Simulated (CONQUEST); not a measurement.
**PtTe2: 7 runs along one coordinate**

System: PtTe2 (P-3m1, 6 atoms in the cell).
Method: Kohn-Sham DFT of a periodic cell, LDA, PseudoDojo NC LDA, no spin polarisation (CONQUEST 1.3).

The 7 runs differ only in the geometry, by an even scaling of the cell at fixed fractional positions. The structure derives from an entry of the Crystallography Open Database.

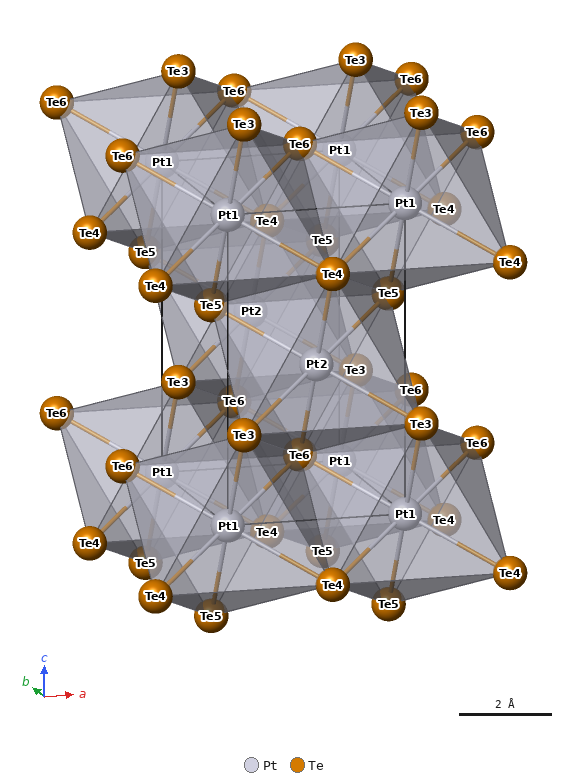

Figure 1. The structure of run 4 (polyhedral view of the cell of the calculation, seen slightly off an axis; polyhedra are completed across the faces of the cell; atoms are numbered from 1 in the order of the input).

## Input of run 4
```
IO.Title Te2Pt
IO.Coordinates coords.dat
IO.FractionalAtomicCoords T
IO.Iprint 2
IO.Iprint_init 1
General.NumberOfSpecies 2
General.PseudopotentialType hamann
AtomMove.TypeOfRun static
AtomMove.FullStress T
Grid.PointsAlongX 40
Grid.PointsAlongY 60
Grid.PointsAlongZ 72
DM.SolutionMethod diagon
Diag.MPMesh T
Diag.GammaCentred T
Diag.MPMeshX 7
Diag.MPMeshY 5
Diag.MPMeshZ 4
Diag.kT 0.00183747
minE.SCTolerance 1e-6
SC.MaxIters 100
IO.AtomChargeOutput T
%block ChemicalSpeciesLabel
1 195.080 Pt
2 127.600 Te
%endblock
```

Command:
```bash
OMP_NUM_THREADS=1 Conquest
```

Lattice vectors (Å) and fractional positions of run 4:
```
   4.010000    0.000000    0.000000
   0.000000    5.201000    0.000000
   0.000000    0.000000    6.945524
Pt  0.000000  0.000000  0.000000
Pt  0.500000  0.000000  0.500000
Te  0.000000  0.750000  0.333333
Te  0.500000  0.750000  0.833333
Te  0.000000  0.250000  0.666667
Te  0.500000  0.250000  0.166667
```

Run 2 has the same physical settings and fractional positions; its lattice vectors (Å) are:
```
   3.955804    0.000000    0.000000
   0.000000    5.130708    0.000000
   0.000000    0.000000    6.851654
```

## Results, with one run withheld

```csv
run,volume per atom (Å³),"free energy per atom, from the lowest run given (meV)",pressure (GPa)
1,22.694,105.72,15.15
2,23.177,?,?
3,23.660,36.49,8.15
4,24.143,16.01,5.35
5,24.626,4.11,2.51
6,25.108,0.00,0.27
7,25.591,2.20,−1.76
```

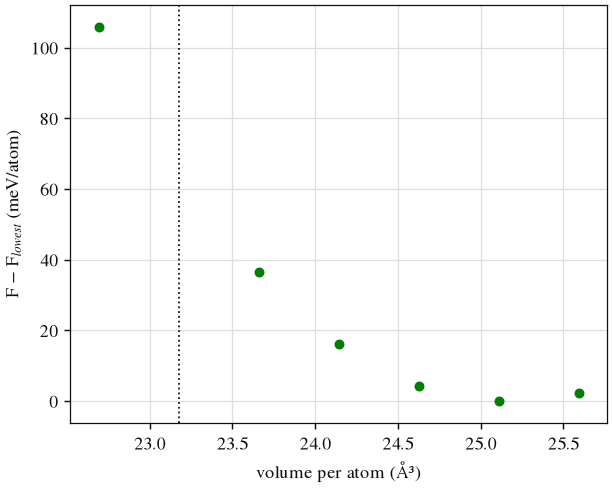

Figure 2. Free energy per atom of the runs given; the dotted line marks run 2.

Fit the runs given and predict run 2.

A cubic polynomial in V^(−2/3) (the Birch–Murnaghan form), fitted to the 6 runs given, misses them by at most 0.17 meV per atom. With x = V^(−2/3) − 0.11929 Å⁻², it reads F = 12.168 + 8696.5 x + 1.5311e+06 x² + 1.8534e+06 x³ (meV per atom). At run 2 it gives 65.92 meV per atom, and the run itself gives 65.88. The slope of the fit gives a pressure −dF/dV of 11.44 GPa there, and the run prints 11.39 GPa. The two needn't agree exactly: the fit is approximate, and the printed stress carries an error of its own. The fit has its minimum at 25.169 Å³ per atom, where V d²F/dV² gives 116 GPa. Cell shape and fractional positions are held, so this is the stiffness under even scaling; the relaxed bulk modulus wasn't computed and can be far lower in a crystal of layers, chains or molecules like this one.

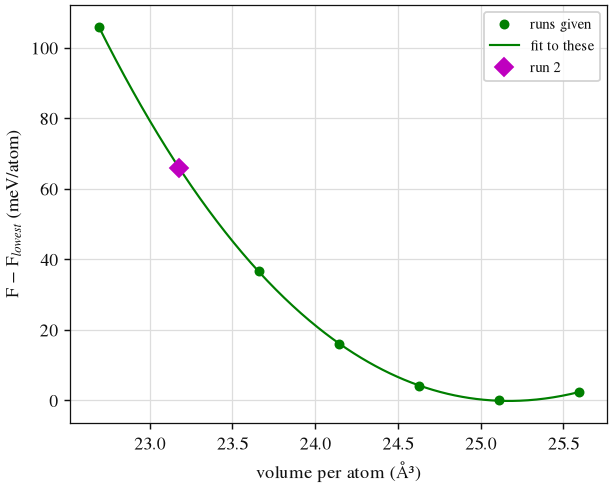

Figure 3. The fit and the withheld run.

## Some lines of the output (run 2)
```
[...]
          DFT Total Energy                 :      -679.768751170624000 Ha
          Free Energy (E-TS)               :      -679.904765398942459 Ha
          DFT Total Energy                 :      -679.867314304431147 Ha
          Free Energy (E-TS)               :      -679.897021193717023 Ha
          DFT Total Energy                 :      -679.895678216237002 Ha
          Free Energy (E-TS)               :      -679.896921785859149 Ha
          DFT Total Energy                 :      -679.895954885497304 Ha
          Free Energy (E-TS)               :      -679.896913436107752 Ha
          DFT Total Energy                 :      -679.895989917019961 Ha
          Free Energy (E-TS)               :      -679.896913116611927 Ha
          DFT Total Energy                 :      -679.895989889736938 Ha
      | Free Energy as E-TS      =      -679.896913116611927 Ha
      |* DFT total energy        =      -679.895989889736938 Ha
    force: Average pressure:     11.39102572 GPa
```

Notes: Spin–orbit coupling is left out, which matters for Pt. With a small basis of atomic orbitals these values can differ much from converged plane-wave results.

Run times: 7 timed runs behind this (LDA equation of state) took 66 to 82 s of wall time each (median 74 s), on one thread of Intel Xeon 6975P-C (Granite Rapids). The hosts were shared with other jobs.
